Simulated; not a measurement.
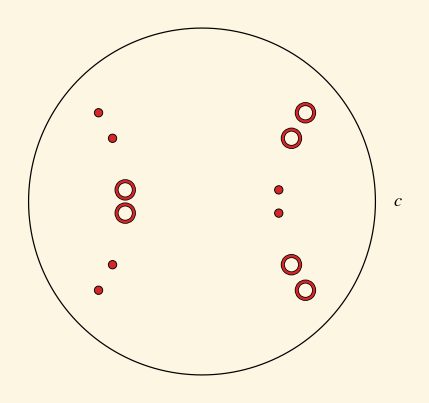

Stereographic projection: filled dots lie in the upper hemisphere, open rings in the lower. The a axis points at the viewer. The poles are all faces of one general form. Computed from the symmetry operations of a computed or model structure of composition Ti3O.

Name the crystal class.

Answer. -3m (D3d), order 12, trigonal system: one threefold axis, three twofold axes, three mirror planes, an inversion centre.

Which physical properties does it allow?

Answer. It is centrosymmetric, so neither piezoelectric nor pyroelectric; it is not chiral.

Run time: the PBE cell relaxation behind this took 7.3 min of wall time on one thread of Arm Neoverse V1. Shared host; development build.
